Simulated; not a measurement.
## Single-point calculation, with input and output: GaN (part 1 of 2)

- system: GaN (slab, 24 atoms in the cell)
- method: DFT PBE, scalar-relativistic, plane waves, PAW, no spin polarisation

The structure derives from an entry of the Crystallography Open Database. It belongs to a series of runs on one base structure; here: the substrate alone at its places in the stack. Figures and captions count atoms from 1; the log counts them from 0 in places.

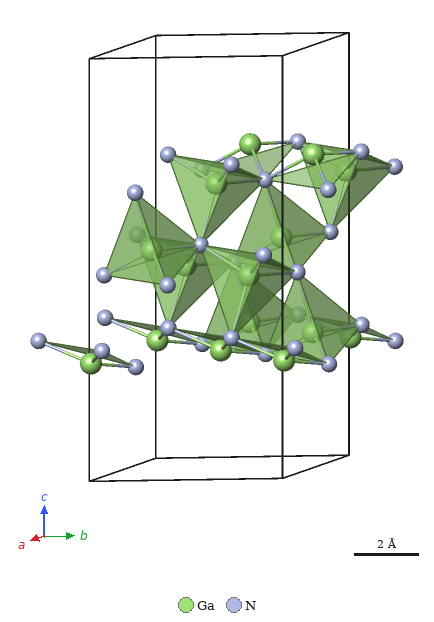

**Figure 1.** The structure (polyhedral view of the cell of the calculation, with the vacuum cut short, seen slightly off an axis; polyhedra are completed across the faces of the cell).

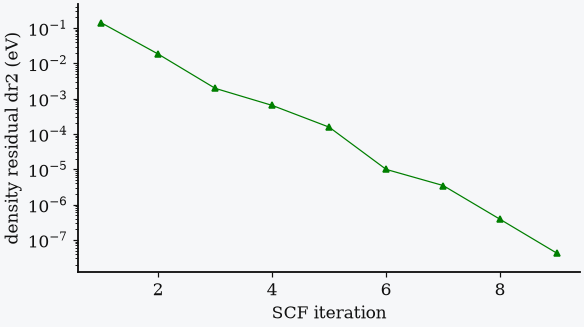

**Figure 2.** Convergence of the self-consistent field: density residual dr2 against the SCF iteration. The residual falls at every step.

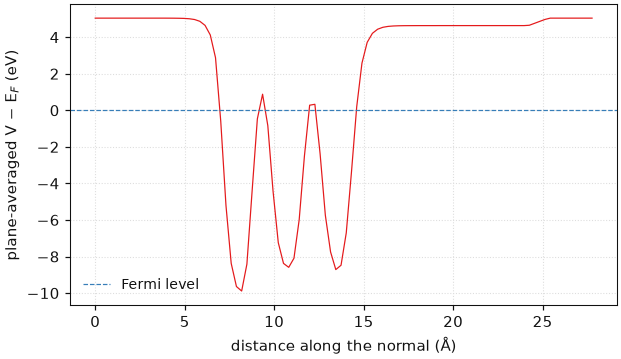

**Figure 3.** Plane average of the electrostatic potential energy of an electron across the cell, from the Fermi level. The vacuum level lies 4.63 eV above the Fermi level on the upper side and 5.04 eV on the lower.

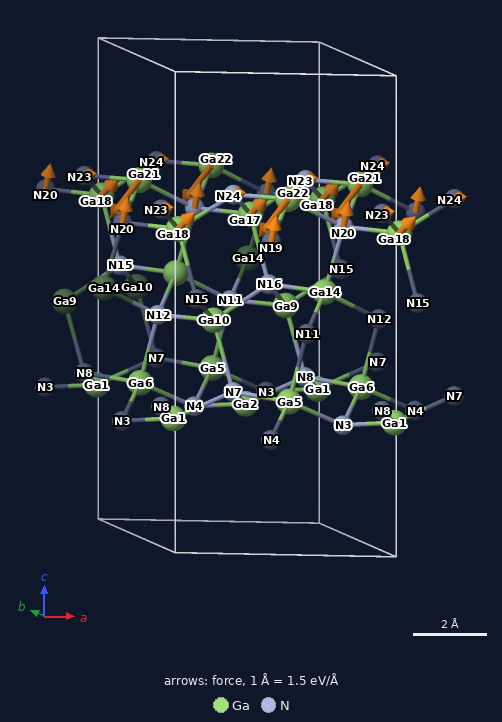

**Figure 4.** Forces on the atoms as orange arrows (ball-and-stick view of the cell of the calculation, with the vacuum cut short, seen slightly off an axis; neighbours outside the cell are drawn fainter; atoms are numbered from 1 in the order of the input); the smallest are left out. The largest act on Ga21, Ga22 (2.34 eV/Å); Ga17, Ga18 (1.19 eV/Å); N19, N20 (1.15 eV/Å). The geometry is not a stationary point of this energy.

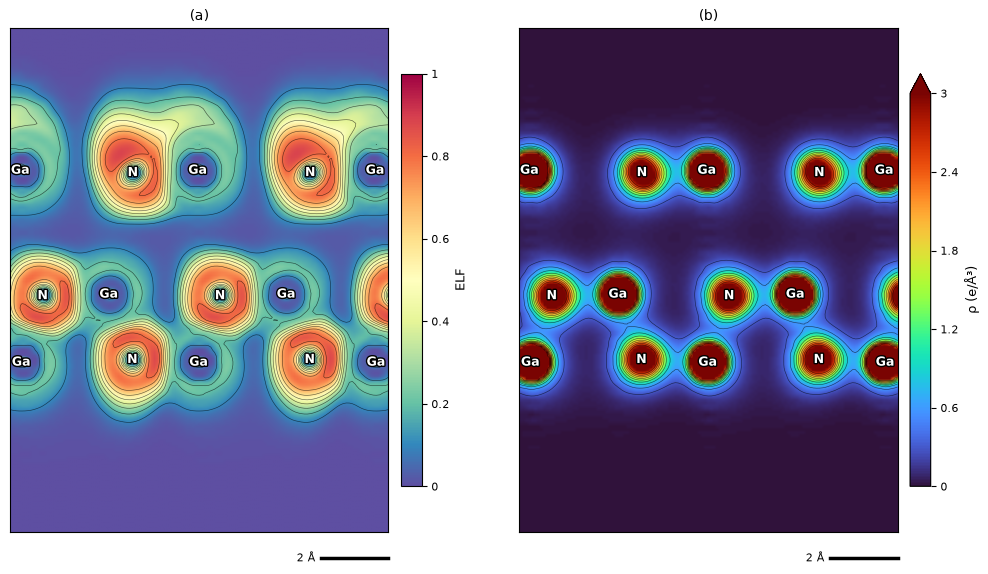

**Figure 5.** (a) ELF; (b) valence pseudo-density on the (110) plane of the calculation cell, a cut from vacuum to vacuum. The section cuts through Ga and N sites. Ga–N (1.93 Å): ρ is about 0.77 e/Å³ halfway; the ELF is about 0.50 at the midpoint. Ga–N (1.97 Å): ρ is about 0.71 e/Å³ halfway; the ELF is about 0.45 at the midpoint. Ga–N (2.05 Å): ρ at the midpoint is about 0.61 e/Å³; the ELF is about 0.40 at the midpoint. The density dies away to nearly zero in the vacuum. The strong features right at Ga lie inside the PAW spheres (semicore, d or f shells) and say nothing about bonding. The fields are those of the smooth PAW valence density.

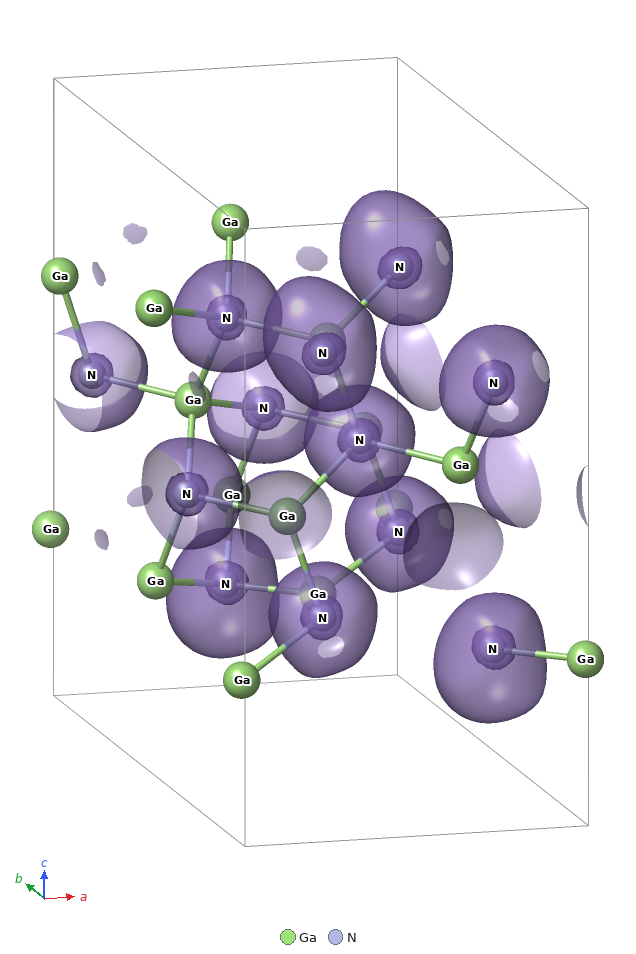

**Figure 6.** Isosurface of the ELF at 0.6 (purple), seen at an oblique angle. Only the valence region is drawn (cores and ρ < 0.01 e/Å³ removed). Sticks mark near contacts. Counts are for one cell; the picture repeats the cell along the surface. Along the contacts the grid gives the following. Ga–N (1.83 Å): the ELF is about 0.55 at the midpoint. Ga–N (1.90 Å): the ELF is about 0.50 at the midpoint.

These pictures come from the run below.

**The input**
```yaml
crystal:
  lattice:
    - [6.1520446281, 0.0, 0.0]
    - [-2.7846162569, 5.4857602397, 0.0]
    - [0.0, 0.0, 28.0535102763]
  atoms:
    - { symbol: Ga, position: [-0.0059996364, 1.0059996364, 0.2764720654] }
    - { symbol: Ga, position: [0.4940003636, 0.5059996364, 0.2764720654] }
    - { symbol: "N", position: [0.8213058831, 0.1786941169, 0.267357866] }
    - { symbol: "N", position: [0.3213058831, 0.6786941169, 0.267357866] }
    - { symbol: Ga, position: [0.5115285451, 0.9884714549, 0.2959669273] }
    - { symbol: Ga, position: [0.0115285451, 0.4884714549, 0.2959669273] }
    - { symbol: "N", position: [0.3238196954, 0.1761803046, 0.2987798997] }
    - { symbol: "N", position: [0.8238196954, 0.6761803046, 0.2987798997] }
    - { symbol: Ga, position: [0.7581785656, 0.7418214344, 0.3676719003] }
    - { symbol: Ga, position: [0.2581785656, 0.2418214344, 0.3676719003] }
    - { symbol: "N", position: [0.5710399289, 0.9289600711, 0.3660415409] }
    - { symbol: "N", position: [0.0710399289, 0.4289600711, 0.3660415409] }
    - { symbol: Ga, position: [0.2604139426, 0.7395860574, 0.3982001623] }
    - { symbol: Ga, position: [0.7604139426, 0.2395860574, 0.3982001623] }
    - { symbol: "N", position: [0.0721232991, 0.9278767009, 0.398759567] }
    - { symbol: "N", position: [0.5721232991, 0.4278767009, 0.398759567] }
    - { symbol: Ga, position: [0.5112886096, 0.4887113904, 0.4663855367] }
    - { symbol: Ga, position: [0.0112886096, 0.9887113904, 0.4663855367] }
    - { symbol: "N", position: [0.3238850494, 0.6761149506, 0.4654911218] }
    - { symbol: "N", position: [0.8238850494, 0.1761149506, 0.4654911218] }
    - { symbol: Ga, position: [0.0088877689, 0.4911122311, 0.4982011466] }
    - { symbol: Ga, position: [0.5088877689, 0.9911122311, 0.4982011466] }
    - { symbol: "N", position: [0.8251781773, 0.6748218227, 0.4957120039] }
    - { symbol: "N", position: [0.3251781773, 0.1748218227, 0.4957120039] }
basis:
  ecutwfc: 420
kpoints:
  mp_grid: { grid: [7, 7, 1] }
hamiltonian:
  xc: pbe
scf:
  occupations: { method: gaussian, width: 0.1 }
output:
  forces: true
  stress: true
  eigenvalues: true
  write_density: true
  write_potential: true
  elf: true
  volumetric_format: npy
efield:
  axis: 3
  dipole_correction: true
  ramp_width: 0.04
```

Run as:
```bash
dft run input.yaml --threads 8 --pin off --max-ram 20480MiB --backend cpu --events-out ev --progress --plain --runs-dir out
```

**What the program printed**
```
Engine: dft, x86_64-unknown-linux-gnu
Pseudopotentials: kind: paw
Pseudopotential: Ga, paw, valence charge 13, recommended cutoff 420 eV (normal), Ga.paw
Pseudopotential: N, paw, valence charge 5, recommended cutoff 420 eV (normal), N.paw
Functional definition: PBE
  parameter kappa = 0.804
  parameter beta = 0.06672455060314922
  exchange = pbe_x(kappa = kappa, mu = beta*pi^2/3)
  correlation = pbe_c(beta = beta)
Crystal: 24 atoms, lattice volume = 946.768 Å³
Basis set: ecut = 420 eV, 18543 PW (Γ), exchange–correlation on 90×90×384 points (8 copies of the dense FFT grid, shifted against one another)
Bands: 132, of which v1, the nominal top of the filled ones, is band 108 counted from 1 (107 counted from 0)
Symmetry: 4 space group operations
Space group: Pm (ITA 6), of the structure as read, at distance tolerance 9.8e-5 Å
k-points: 16 of 49 (time reversal used)
Non-local potential: Ga, projectors of the file, l = 0: 2, l = 1: 2, l = 2: 3, l = 3: 1
Non-local potential: N, projectors of the file, l = 0: 2, l = 1: 2, l = 2: 1
PAW form: soft (Blöchl's): semilocal exchange-correlation on the pseudo side does not see the compensation charge
PAW one-centre angular grid: Ga, 590 points (default); XC on 64 Gauss nodes
PAW one-centre angular grid: N, 110 points (default); XC on 64 Gauss nodes
Initial density: superposition of atomic densities (neutral atoms: chi_scale 0, normalization atom), corrected by the library's trained network
Initial wavefunctions: pseudopotential atomic-orbital guess
Functional: x = pbe(κ = 0.804, μ = 0.2195149727645171), c = pbe(β = 0.06672455060314922)
```

Time and hardware: a run of the PBE single point behind this (24 atoms in its input) took 33 s on 8 threads of Intel Xeon Platinum 8375C (Ice Lake), with a peak memory of 4.9 GiB. The host was shared with other jobs. The program was a development build.
